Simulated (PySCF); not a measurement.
**In: density-of-states run (part 1 of 2)**

System: In (I4/mmm, 1 atom in the cell).
Method: Kohn-Sham DFT of a periodic cell in Gaussian orbitals, PBE, DZVP-MOLOPT-SR/GTH-PBE, no spin polarisation (PySCF 2.14.0).

The structure derives from an entry of the Crystallography Open Database.

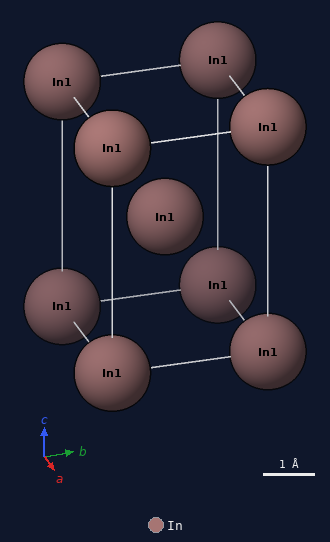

*The structure (spheres-only view of the cell 2 times as large as that of the calculation, set on its symmetry axes, seen at an oblique angle; atoms are numbered from 1 in the order of the input).*

## Input
```python
import json
import numpy as np
from pyscf.pbc import gto, scf, dft, df

cell = gto.Cell()
cell.basis = 'DZVP-MOLOPT-SR-GTH-q13'
cell.pseudo = 'GTH-PBE-q13'
cell.fromfile('POSCAR', format='poscar')
cell.ke_cutoff = 93  # hartree
cell.exp_to_discard = 0.02
cell.precision = 1e-08
cell.space_group_symmetry = True
cell.symmorphic = False
cell.max_memory = 5880  # MB
cell.verbose = 4
cell.build()

res = {}
kpts = cell.make_kpts([12, 12, 12], space_group_symmetry=True, time_reversal_symmetry=True)
cell.space_group_symmetry = False  # the mesh holds the operations; no search on the supercells of the integral code
mf = dft.KRKS(cell, kpts, xc='pbe')
mf = mf.multigrid_numint()
mf = mf.smearing(sigma=0.00183747, method='fermi')  # hartree
mf.conv_tol = 1e-07
mf.max_cycle = 60

mf.kernel()
res.update(converged=bool(mf.converged), e_tot=mf.e_tot, nelec=cell.nelectron, nao=cell.nao, mesh=list(map(int, cell.mesh)), a=cell.lattice_vectors().tolist(), coords=cell.atom_coords().tolist(),
           mo_energy=[np.real(x).tolist() for x in mf.mo_energy], mo_occ=[np.real(x).tolist() for x in mf.mo_occ])
res.update(e_free=mf.e_free, e_zero=mf.e_zero)
res.update(kpts=kpts.kpts_scaled_ibz.tolist(), weights=kpts.weights_ibz.tolist())
res['parts'] = {k: float(np.real(v)) for k, v in mf.scf_summary.items() if np.isscalar(v)}
json.dump(res, open('results.json', 'w'))
if not mf.converged:
    raise SystemExit('SCF not converged')

print('levels (eV)')
for i, kp in enumerate(res['kpts'][:40]):
    print('k %7.4f %7.4f %7.4f  ' % tuple(kp), ' '.join('%.3f' % (x * 27.211386) for x in res['mo_energy'][i][:12]))

mf = mf.to_khf()  # unfold to the whole mesh
kpts = mf.kpts
# Mulliken populations
dm, s = np.asarray(mf.make_rdm1()), np.asarray(mf.get_ovlp())
sites = cell.aoslice_by_atom()[:, 2:]
tot = np.einsum('kij,kji->i', dm, s).real / len(kpts)
res['mulliken'] = [cell.atom_charge(i) - tot[a0:a1].sum() for i, (a0, a1) in enumerate(sites)]
print('Mulliken charges', np.round(res['mulliken'], 5))

# density of states, Gaussians of 0.15 eV
e = np.asarray(mf.mo_energy).real.reshape(1, -1) * 27.211386
ef = mf.get_fermi()
ef = np.max(ef) * 27.211386
x = np.arange(-15, 10.01, 0.1) + round(ef, 1)
dos = np.exp(-((x[:, None, None] - e) / 0.15) ** 2 / 2).sum(-1).T / (0.15 * np.sqrt(2 * np.pi) * len(kpts)) * 2
res.update(dos_e=x.tolist(), dos=dos.tolist())
for a, b in zip(x[::5], dos.T[::5]):
    print('%8.2f' % a, ' '.join('%9.4f' % y for y in b))

# density on a uniform mesh
grids = dft.gen_grid.UniformGrids(cell)
grids.mesh = [19, 19, 19]
grids.build()
ni = dft.numint.KNumInt()
rho = [ni.get_rho(cell, x, grids, kpts) for x in [dm]]
np.save('rho.npy', np.reshape(rho, (-1, *grids.mesh)))
res['done'] = True
json.dump(res, open('results.json', 'w'))
```

## File POSCAR
```
In
1.0
   -1.6254700000      1.6254700000      2.4737000000
    1.6254700000     -1.6254700000      2.4737000000
    1.6254700000      1.6254700000     -2.4737000000
In
1
Direct
    0.0000000000      0.0000000000      0.0000000000
```

Hardware: 4 threads of Arm Neoverse V1, 24 GiB of memory available, shared host.

Launch command:
```bash
OMP_NUM_THREADS=4 python -u run.py > log
```

## Log
```
UserWarning: Electron number 13 and spin 0 are not consistent in cell

  warnings.warn('Electron number %d and spin %d are not consistent '
Discarded 0 diffused primitive functions, 0 contracted functions
time reversal: False
k-points in IBZ                         weights
  0:  0.000000,  0.000000,  0.000000    1/1728
  1:  0.500000,  0.000000,  0.500000    4/1728
  2:  0.500000,  0.500000,  0.000000    2/1728
  3:  0.500000,  0.500000,  0.500000    1/1728
  4:  0.583333, -0.000000,  0.416667    8/1728
  5:  0.583333,  0.416667,  0.000000    4/1728
  6:  0.583333,  0.416667,  0.500000    4/1728
  7:  0.583333,  0.416667,  0.583333    4/1728
  8:  0.583333,  0.500000,  0.500000    8/1728
  9:  0.583333,  0.583333,  0.416667    2/1728
 10:  0.666667, -0.000000,  0.333333    8/1728
 11:  0.666667,  0.333333,  0.000000    4/1728
 12:  0.666667,  0.333333,  0.500000    4/1728
 13:  0.666667,  0.333333,  0.583333    8/1728
 14:  0.666667,  0.333333,  0.666667    4/1728
 15:  0.666667,  0.416667,  0.500000    16/1728
 16:  0.666667,  0.416667,  0.583333    8/1728
 17:  0.666667,  0.500000,  0.416667    8/1728
 18:  0.666667,  0.500000,  0.500000    8/1728
 19:  0.666667,  0.583333,  0.416667    8/1728
 20:  0.666667,  0.666667,  0.333333    2/1728
 21:  0.666667,  0.666667,  0.666667    8/1728
 22:  0.750000, -0.000000,  0.250000    8/1728
 23:  0.750000,  0.000000,  0.666667    16/1728
 24:  0.750000,  0.250000,  0.000000    4/1728
 25:  0.750000,  0.250000,  0.500000    4/1728
 26:  0.750000,  0.250000,  0.583333    8/1728
 27:  0.750000,  0.250000,  0.666667    8/1728
 28:  0.750000,  0.250000,  0.750000    4/1728
 29:  0.750000,  0.333333,  0.500000    16/1728
 30:  0.750000,  0.333333,  0.583333    16/1728
 31:  0.750000,  0.333333,  0.666667    8/1728
 32:  0.750000,  0.416667,  0.416667    8/1728
 33:  0.750000,  0.416667,  0.500000    16/1728
 34:  0.750000,  0.416667,  0.583333    8/1728
 35:  0.750000,  0.500000,  0.416667    16/1728
 36:  0.750000,  0.500000,  0.500000    8/1728
 37:  0.750000,  0.500000,  0.750000    16/1728
 38:  0.750000,  0.583333,  0.333333    8/1728
 39:  0.750000,  0.583333,  0.416667    8/1728
 40:  0.750000,  0.583333,  0.666667    16/1728
 41:  0.750000,  0.666667,  0.333333    8/1728
 42:  0.750000,  0.666667,  0.583333    16/1728
 43:  0.750000,  0.750000,  0.250000    2/1728
 44:  0.750000,  0.750000,  0.500000    8/1728
 45:  0.750000,  0.750000,  0.750000    2/1728
 46:  0.833333, -0.000000,  0.166667    8/1728
 47:  0.833333, -0.000000,  0.583333    8/1728
 48:  0.833333, -0.000000,  0.666667    16/1728
 49:  0.833333, -0.000000,  0.750000    16/1728
 50:  0.833333,  0.166667,  0.000000    4/1728
 51:  0.833333,  0.166667,  0.500000    4/1728
 52:  0.833333,  0.166667,  0.583333    8/1728
 53:  0.833333,  0.166667,  0.666667    8/1728
 54:  0.833333,  0.166667,  0.750000    8/1728
 55:  0.833333,  0.166667,  0.833333    4/1728
 56:  0.833333,  0.250000,  0.500000    16/1728
 57:  0.833333,  0.250000,  0.583333    16/1728
 58:  0.833333,  0.250000,  0.666667    16/1728
 59:  0.833333,  0.250000,  0.750000    8/1728
 60:  0.833333,  0.333333,  0.416667    8/1728
 61:  0.833333,  0.333333,  0.500000    16/1728
 62:  0.833333,  0.333333,  0.583333    16/1728
 63:  0.833333,  0.333333,  0.666667    8/1728
 64:  0.833333,  0.333333,  0.833333    16/1728
 65:  0.833333,  0.416667,  0.416667    16/1728
 66:  0.833333,  0.416667,  0.500000    16/1728
 67:  0.833333,  0.416667,  0.583333    8/1728
 68:  0.833333,  0.416667,  0.750000    16/1728
 69:  0.833333,  0.500000,  0.333333    8/1728
 70:  0.833333,  0.500000,  0.416667    16/1728
 71:  0.833333,  0.500000,  0.500000    8/1728
 72:  0.833333,  0.500000,  0.666667    16/1728
 73:  0.833333,  0.583333,  0.333333    16/1728
 74:  0.833333,  0.583333,  0.416667    8/1728
 75:  0.833333,  0.583333,  0.583333    16/1728
 76:  0.833333,  0.666667,  0.250000    8/1728
 77:  0.833333,  0.666667,  0.333333    8/1728
 78:  0.833333,  0.666667,  0.500000    16/1728
 79:  0.833333,  0.666667,  0.750000    8/1728
 80:  0.833333,  0.666667,  0.833333    8/1728
 81:  0.833333,  0.750000,  0.250000    8/1728
 82:  0.833333,  0.750000,  0.416667    16/1728
 83:  0.833333,  0.750000,  0.750000    16/1728
 84:  0.833333,  0.750000,  0.833333    16/1728
 85:  0.833333,  0.833333,  0.166667    2/1728
 86:  0.833333,  0.833333,  0.333333    8/1728
 87:  0.833333,  0.833333,  0.666667    4/1728
 88:  0.833333,  0.833333,  0.750000    8/1728
 89:  0.833333,  0.833333,  0.833333    8/1728
 90:  0.916667, -0.000000,  0.083333    8/1728
 91:  0.916667, -0.000000,  0.583333    16/1728
 92:  0.916667, -0.000000,  0.666667    16/1728
 93:  0.916667, -0.000000,  0.750000    16/1728
 94:  0.916667, -0.000000,  0.833333    16/1728
 95:  0.916667,  0.083333,  0.000000    4/1728
 96:  0.916667,  0.083333,  0.500000    4/1728
 97:  0.916667,  0.083333,  0.583333    8/1728
 98:  0.916667,  0.083333,  0.666667    8/1728
 99:  0.916667,  0.083333,  0.750000    8/1728
100:  0.916667,  0.083333,  0.833333    8/1728
101:  0.916667,  0.083333,  0.916667    4/1728
102:  0.916667,  0.166667,  0.500000    16/1728
103:  0.916667,  0.166667,  0.583333    16/1728
104:  0.916667,  0.166667,  0.666667    16/1728
105:  0.916667,  0.166667,  0.750000    16/1728
106:  0.916667,  0.166667,  0.833333    8/1728
107:  0.916667,  0.166667,  0.916667    16/1728
108:  0.916667,  0.250000,  0.416667    8/1728
109:  0.916667,  0.250000,  0.500000    16/1728
110:  0.916667,  0.250000,  0.583333    16/1728
111:  0.916667,  0.250000,  0.666667    16/1728
112:  0.916667,  0.250000,  0.750000    8/1728
113:  0.916667,  0.250000,  0.833333    16/1728
114:  0.916667,  0.333333,  0.416667    16/1728
115:  0.916667,  0.333333,  0.500000    16/1728
116:  0.916667,  0.333333,  0.583333    16/1728
117:  0.916667,  0.333333,  0.666667    8/1728
118:  0.916667,  0.333333,  0.750000    16/1728
119:  0.916667,  0.416667,  0.333333    8/1728
120:  0.916667,  0.416667,  0.416667    16/1728
121:  0.916667,  0.416667,  0.500000    16/1728
122:  0.916667,  0.416667,  0.583333    8/1728
123:  0.916667,  0.416667,  0.666667    16/1728
124:  0.916667,  0.416667,  0.833333    8/1728
125:  0.916667,  0.500000,  0.333333    16/1728
126:  0.916667,  0.500000,  0.416667    16/1728
127:  0.916667,  0.500000,  0.500000    8/1728
128:  0.916667,  0.500000,  0.583333    16/1728
129:  0.916667,  0.500000,  0.833333    16/1728
130:  0.916667,  0.583333,  0.250000    8/1728
131:  0.916667,  0.583333,  0.333333    16/1728
132:  0.916667,  0.583333,  0.416667    8/1728
133:  0.916667,  0.583333,  0.500000    16/1728
134:  0.916667,  0.583333,  0.750000    8/1728
135:  0.916667,  0.583333,  0.833333    16/1728
136:  0.916667,  0.583333,  0.916667    8/1728
137:  0.916667,  0.666667,  0.250000    16/1728
138:  0.916667,  0.666667,  0.333333    8/1728
139:  0.916667,  0.666667,  0.416667    16/1728
140:  0.916667,  0.666667,  0.750000    16/1728
141:  0.916667,  0.666667,  0.833333    16/1728
142:  0.916667,  0.666667,  0.916667    16/1728
143:  0.916667,  0.750000,  0.166667    8/1728
144:  0.916667,  0.750000,  0.250000    8/1728
145:  0.916667,  0.750000,  0.333333    16/1728
146:  0.916667,  0.750000,  0.666667    8/1728
147:  0.916667,  0.750000,  0.750000    16/1728
148:  0.916667,  0.750000,  0.833333    16/1728
149:  0.916667,  0.750000,  0.916667    16/1728
150:  0.916667,  0.833333,  0.166667    8/1728
151:  0.916667,  0.833333,  0.250000    16/1728
152:  0.916667,  0.833333,  0.666667    16/1728
153:  0.916667,  0.833333,  0.750000    16/1728
154:  0.916667,  0.833333,  0.833333    16/1728
155:  0.916667,  0.833333,  0.916667    16/1728
156:  0.916667,  0.916667,  0.083333    2/1728
157:  0.916667,  0.916667,  0.166667    8/1728
158:  0.916667,  0.916667,  0.583333    4/1728
159:  0.916667,  0.916667,  0.666667    8/1728
160:  0.916667,  0.916667,  0.750000    8/1728
161:  0.916667,  0.916667,  0.833333    8/1728
162:  0.916667,  0.916667,  0.916667    8/1728

******** <class 'pyscf.pbc.scf.smearing.SmearingKsymAdaptedKRKS'> ********
method = SmearingKsymAdaptedKRKS
initial guess = minao
damping factor = 0
level_shift factor = 0
DIIS = <class 'pyscf.scf.diis.CDIIS'>
diis_start_cycle = 1
diis_space = 8
diis_damp = 0
SCF conv_tol = 1e-07
SCF conv_tol_grad = None
SCF max_cycles = 60
direct_scf = True
direct_scf_tol = 1e-13
```
